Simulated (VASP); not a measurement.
The VASP input:

INCAR:
```
SYSTEM = Si
PREC = Accurate
ENCUT = 520
EDIFF = 1E-6
ISMEAR = -1
SIGMA = 0.05
LREAL = .False.
LASPH = .True.
NELM = 80
ALGO = Normal
ISIF = 2
LWAVE = .False.
LCHARG = .False.
METAGGA = MS2
LMIXTAU = .True.
NBANDS = 8
```

KPOINTS:
```
regular mesh
0
Gamma
  12 12 11
  0 0 0
```

POSCAR:
```
Si
1.0
    2.6205428149      0.0000000000      0.0000000000
   -1.3102714075      2.2694566494      0.0000000000
    0.0000000000      0.0000000000      2.4663543900
Si
1
Direct
    0.0000000000      0.0000000000      0.0000000000
```

KPOINTS_OPT:
```
path GMKGALHA,LM,KH
20
line-mode
reciprocal
 0.0000000000  0.0000000000  0.0000000000  G
 0.5000000000  0.0000000000  0.0000000000  M

 0.5000000000  0.0000000000  0.0000000000  M
 0.3333333333  0.3333333333  0.0000000000  K

 0.3333333333  0.3333333333  0.0000000000  K
 0.0000000000  0.0000000000  0.0000000000  G

 0.0000000000  0.0000000000  0.0000000000  G
 0.0000000000  0.0000000000  0.5000000000  A

 0.0000000000  0.0000000000  0.5000000000  A
 0.5000000000  0.0000000000  0.5000000000  L

 0.5000000000  0.0000000000  0.5000000000  L
 0.3333333333  0.3333333333  0.5000000000  H

 0.3333333333  0.3333333333  0.5000000000  H
 0.0000000000  0.0000000000  0.5000000000  A

 0.5000000000  0.0000000000  0.5000000000  L
 0.5000000000  0.0000000000  0.0000000000  M

 0.3333333333  0.3333333333  0.0000000000  K
 0.3333333333  0.3333333333  0.5000000000  H
```

System: Si, space group P6/mmm (No. 191), 1 atom in the cell.

Computed with VASP 6.6.1: MS2, VASP PAW PBE potentials, release 64 (Si), no spin polarisation, no spin-orbit coupling, 12×12×11 k mesh, 520 eV cutoff, Fermi-Dirac smearing of 0.05 eV.

What does the calculation give for the electronic structure? The path is Γ–M–K–Γ–A–L–H–A|L–M|K–H.

A metal: 2 bands cross the Fermi level along this path. Bands cross the Fermi level on Γ–M, M–K, K–Γ, Γ–A, A–L, H–A and L–M, and not on L–H and K–H. At H the nearest levels lie 0.78 eV below and 1.40 eV above the Fermi level.

The PAW data sets were made with another functional. This isn't the form of Si at room conditions, which is diamond.

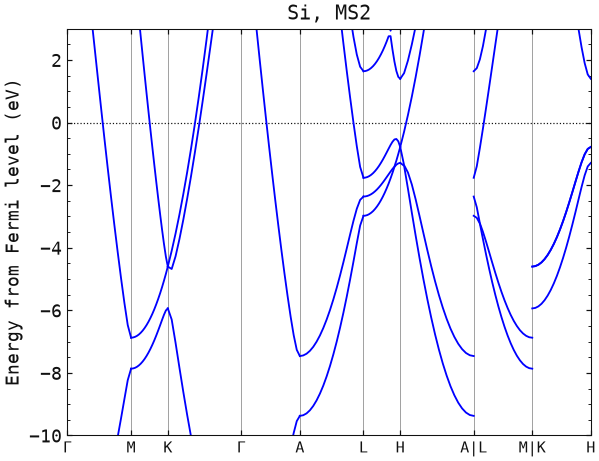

Band structure. Energies are counted from the Fermi level.

The MS2 band structure behind this took 71 s of wall time on one MPI rank of Intel Xeon Platinum 8259CL (Skylake/Cascade Lake). The command was `mpirun -np 1 vasp_std > vasp.out`. The host was shared with other jobs.
